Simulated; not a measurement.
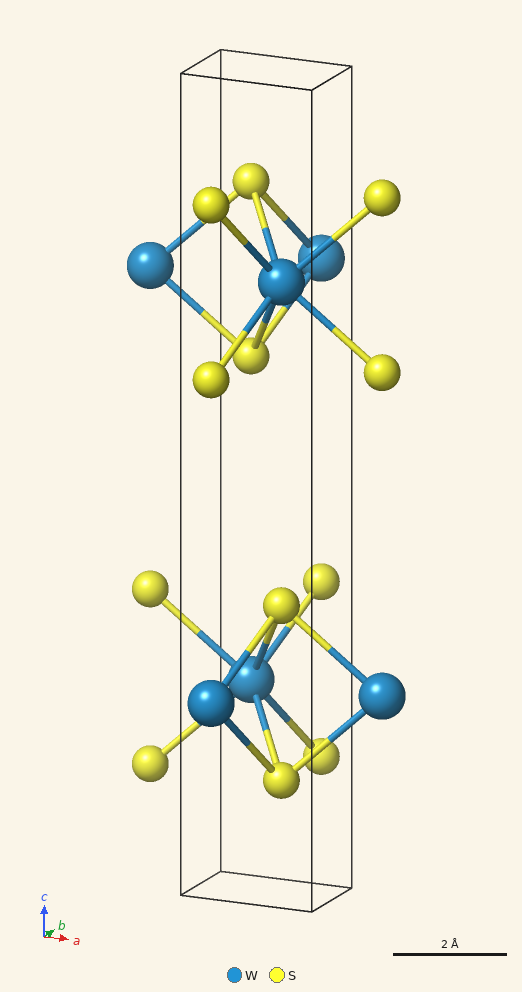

A ball-and-stick rendering, viewed slightly off an axis. The lines enclose the simulation cell; boundary atoms appear with their images. Atoms just outside the outline that bond to atoms inside are added.

```
CELL_PARAMETERS angstrom
3.18778 0.00000 0.00000
-1.59389 2.76070 0.00000
0.00000 0.00000 14.77714
ATOMIC_POSITIONS crystal
W 0.33333 0.66667 0.25000
W 0.66667 0.33333 0.75000
S 0.33333 0.66667 0.64369
S 0.66667 0.33333 0.14369
S 0.33333 0.66667 0.85631
S 0.66667 0.33333 0.35631
```

Level of theory and settings: unnamed code, DFT PBE, scalar-relativistic, plane waves, PAW, an energy cutoff of 420 eV, k-points on a 12×12×2 grid, Gaussian smearing of 0.02 eV, no spin polarisation.

> What charge does Bader's analysis assign to each element?

W +1.38 e; S -0.69 e.

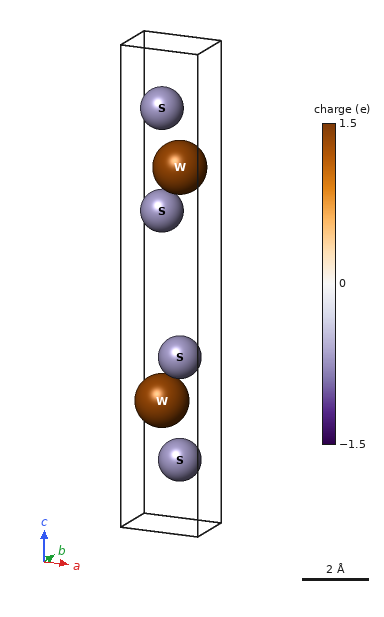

The atoms coloured by those charges.

Its origin is a structure as deposited in the Crystallography Open Database. Earlier steps of the study may have refined or changed the cell and positions. The program was used for an electronic-structure calculation on it.

The PBE single point behind this (6 atoms in its input) took 1.7 min of wall time on one thread of Intel Xeon Platinum 8259CL (Skylake/Cascade Lake), with a peak memory of 0.67 GiB. Command: `dft run input.yaml --threads 1 --pin off --max-ram 2560MiB --backend cpu --events-out ev --progress --plain --runs-dir out`. The host was shared, and the program was a development build.
